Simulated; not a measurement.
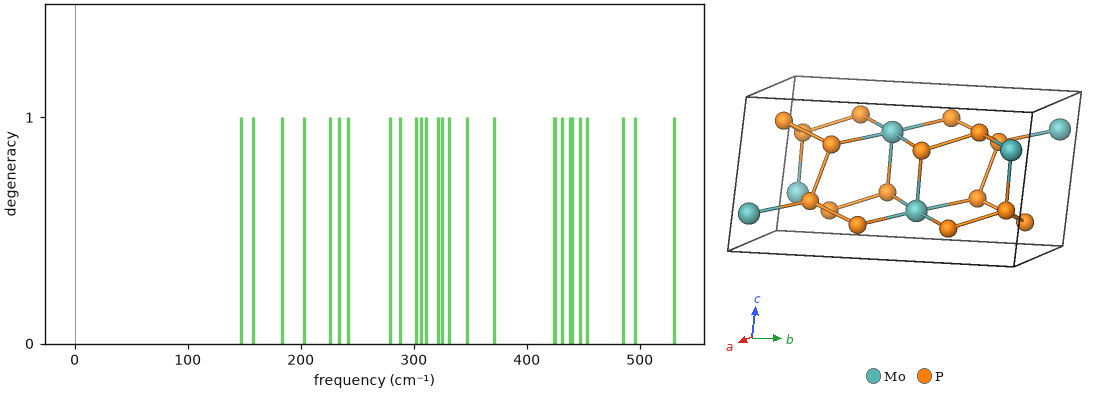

Computed with an electronic-structure code: harmonic phonon frequencies at the zone centre with atoms at rest in the given cell, without the long-range term of polar modes, the three translations left out, imaginary frequencies are negative; plane waves with PAW datasets, Γ-centred k mesh. Level: PBEsol, no spin polarisation.

wave cutoff 420 eV; k mesh 8×8×8; occupations Fermi–Dirac; smearing width 0.15 eV; pressure 0 GPa; phonon method linear response.

Structure:
```xyz
10
Lattice="2.6482 -5.5554 0.0047 2.6482 5.5554 0.0047 -2.0355 0.0000 5.4114" Properties=species:S:1:pos:R:3 pbc="T T T"
Mo    2.1393   -4.9078    1.3575
Mo    1.1216    4.9078    4.0633
P     0.0874    1.0606    3.6925
P     2.1557    1.0606    4.4341
P     3.1735   -1.0606    1.7283
P     1.1052   -1.0606    0.9867
P     1.0802    2.4491    1.0304
P     3.1984    2.4491    1.6847
P     2.1807   -2.4491    4.3904
P     0.0624   -2.4491    3.7361
```

Zone-centre optical phonon frequencies (the three acoustic modes are left out) for MoP₄, space group C2/c (No. 15). The conventional cell is drawn beside the plot.

No frequency is imaginary, so the structure is stable to these displacements (zone-boundary modes weren't tested here). The highest mode lies at 530.1 cm⁻¹.

Note: metal sensitive to the k mesh.

Time and hardware: the PBEsol phonon run behind this took 18 min (wall time) on 4 threads of Intel Xeon at 2.5 GHz (Skylake/Cascade Lake), with a peak memory of 5.7 GiB. The command was `dft run input.yaml --threads 4 --pin off --max-ram 12288MiB --backend cpu --events-out ev --progress --plain --runs-dir out`. The host was shared, and the program was a development build.
